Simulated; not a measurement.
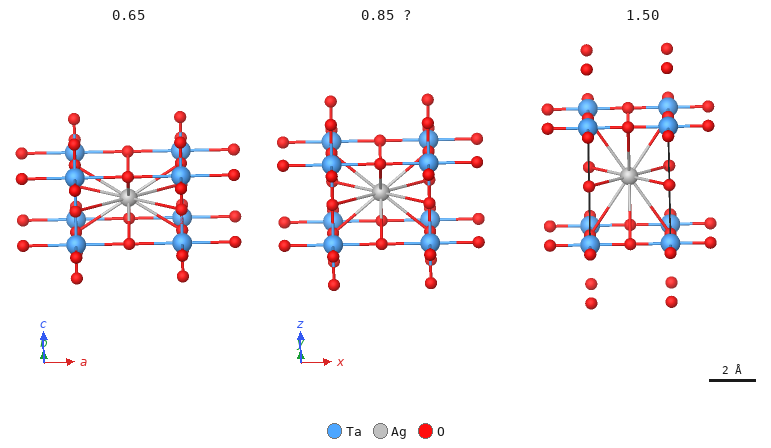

A scan of a crystal of TaAgO$_{3}$ (Pm-3m): the ratio of the cell's length along z to its lengths across, counted as 1 for the reference, is changed at fixed volume (a tetragonal or Bain path), with the atoms kept at their fractional coordinates. x, y and z are the Cartesian axes of the input. The picture is a ball-and-stick view of the cell of the calculation, seen along the b axis, with a slight tilt.

The calculation used DFT PBEsol, scalar-relativistic, plane waves, PAW. (plane-wave cutoff 420 eV; k-point mesh 8 × 8 × 8; occupations gaussian; smearing width 0.05 eV; no spin polarisation). Energies (free energies at the smearing named) are counted from the cell as listed in its source, which wasn't relaxed.

| axial ratio over its reference value | energy change (meV/atom) |
| --- | --- |
| 0.650 | 2914 |
| 0.707 | 1672 |
| 0.780 | 728 |
| 0.850 | ? |
| 0.920 | 62 |
| 0.960 | 14 |
| 1.000 | 0 |
| 1.050 | 18 |
| 1.100 | 64 |
| 1.200 | 221 |
| 1.300 | 445 |
| 1.414 | 771 |
| 1.500 | 1062 |

> Fill in the missing row.

A straight line between the two neighbours gives 395 meV/atom. A cubic through the four nearest rows (0.707, 0.780, 0.920, 0.960) gives, with Lagrange weights, (−0.1370)(1672) + (0.5986)(728) + (0.9231)(62) + (−0.3847)(14) = 259 meV/atom. The calculation gives 268 meV/atom, so the cubic is 9 meV/atom too low and the straight line 127 meV/atom too high, as the curve bends upwards here.

The whole profile:

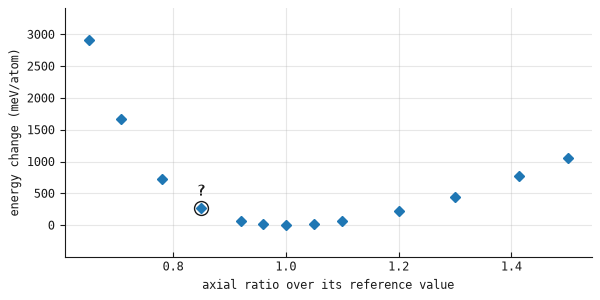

Timing: 13 of the runs behind this (PBEsol single point; inputs of 5 atoms) needed 2 to 4.4 s of wall time each (median 3.6 s), on one thread (processor not recorded). The program was a development build.
